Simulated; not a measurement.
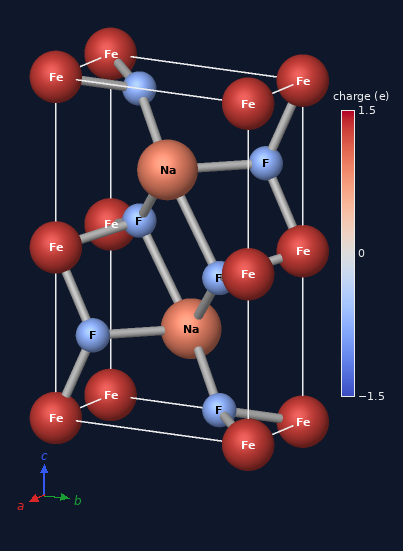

Shown here is a ball-and-stick view of the crystal, taken slightly off an axis. Lines trace the edges of the simulation cell. The atoms of this NaFeF$_{3}$ cell are coloured by their Bader charge.

Level of theory and settings: unnamed code, DFT, PAW plane waves, PBE, an energy cutoff of 420 eV, k-grid 9×9×4, Fermi-Dirac smearing of 0.1 eV, no spin polarisation (a spin-restricted run, not always the ground state).

Give the charges by element.

Most positive: Fe; most negative: F. Charges: about Na +0.9 e; Fe +1.3 e; F -0.7 e.

Provenance: a measured structure from the Crystallography Open Database, scaled to 98.7 % of the listed volume; not relaxed. An electronic-structure calculation with the program was run on it.

At this level of theory the cell isn't at rest (stretched, at -6 GPa and force components up to 0.8 eV/Å), so its distances can differ from those at equilibrium, the more so the softer the solid.

Timing: the run behind this (10 atoms in its input) took 62 s on one thread (processor not recorded). The program was a development build.
